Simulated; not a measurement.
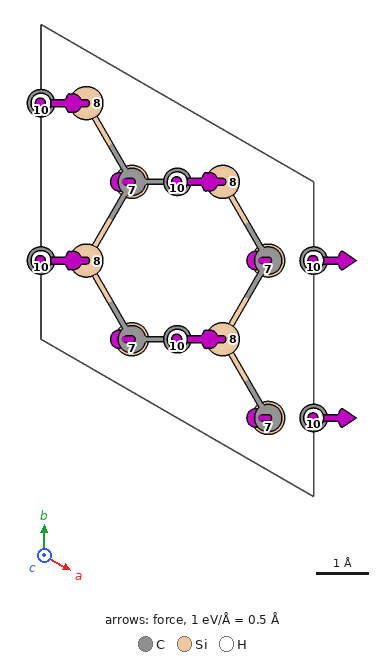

Starting geometry of a slab of composition Si4HC5 (cut from the P6_3mc phase) with the computed forces as purple arrows. Style: ball-and-stick. Shown: the 2 × 2 repeat of the cell, outlined in the plane, without the vacuum, along the c axis.

Case: CH put at a bridge C-Si site. The slab is the (0 0 1) face of SiC with CH on it. 4 atoms are held fixed.

Level of theory: DFT r2SCAN, scalar-relativistic, plane waves, PAW. Set-up: plane-wave cutoff 500 eV; k-point mesh 9 × 9 × 1; occupations gaussian; smearing width 0.05 eV; collinear spin; dipole correction; atoms relaxed in a fixed cell; force threshold 0.03 eV/Å; at most 70 steps.

What follows when this structure is relaxed?

It isn't relaxed: the largest force vector, on a C atom, is 2.72 eV/Å. The final displacements follow the starting forces only in part (cosine between the two patterns 0.34). The largest moves, 0.89 Å, are those of C and H atoms. By element the largest moves are H 0.89 Å, C 0.89 Å, Si 0.02 Å. The lattice vectors keep their values. Among the contacts that change: C–Si 1.882 → 1.813 Å, C–Si 1.961 → 1.894 Å, C–Si 1.929 → 1.892 Å, C–Si 1.863 → 1.890 Å. Bond angles that change, for instance: C–Si–C 79.5° → 109.6°, Si–C–H 151.9° → 179.3°, C–Si–C 119.4° → 110.3°. Over 5 accepted moves (6 points after the start) the energy falls by 0.876 eV per cell of the calculation. The largest force component left free by the constraints goes from 2.6 to 0.025 eV/Å. 1 step only repeated the SCF at the same geometry. Cost: 9.6 min on 2 threads of Intel(R) Xeon(R) Platinum 8488C (Sapphire Rapids), with other jobs on the host, peak memory 1.3 GiB.

Limits of the set-up: the periodic images lie only 3.1 Å apart, so the values are limited by the cell's size.
